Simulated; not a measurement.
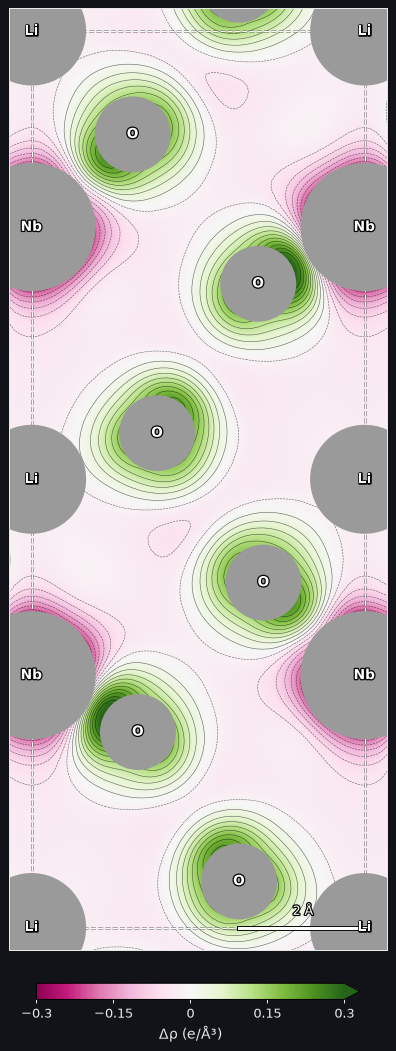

The picture shows: LiNbO₃. Deformation density (self-consistent density less superposed neutral spherical atoms): a map on the (010) plane of the conventional cell, with grey discs over the atomic cores. Cores are masked to 0.8 Å (Li), 1.0 Å (Nb) and 0.6 Å (O).

Space group R3c.

These are results of an electronic-structure code, DFT r2SCAN, scalar-relativistic, plane waves, PAW, not measurements.

Core electrons are frozen (PAW), so the fields are smoothed inside the atomic spheres.

Where does charge go when the atoms form this crystal?

Nb–O (1.88 Å): Δρ is +0.04 e/Å³ at the midpoint (inside or at the edge of a masked core, so read it with care).
Li–O (2.07 Å): Δρ is +0.05 e/Å³ at the midpoint (close to a masked core, so read it with care).
Li–Nb (3.03 Å): Δρ is −0.04 e/Å³ at the midpoint.
Over the whole cell, outside the masked cores, the largest gain lies at the edge of the masked core of O, and the largest loss lies at the edge of the masked core of Nb.
In all about 0.31 e an atom is rearranged against the free atoms.
Bader charges: Li +0.91, Nb +2.88 and O −1.26 e.

Does the calculation give a gap?

It is gapped, with a Kohn–Sham gap of 4.0 eV on the k-point mesh.

Run time: 48 s on 2 threads of AMD EPYC 7R43 64-Core Processor (Zen 3), on a shared host, peak memory 0.72 GiB.
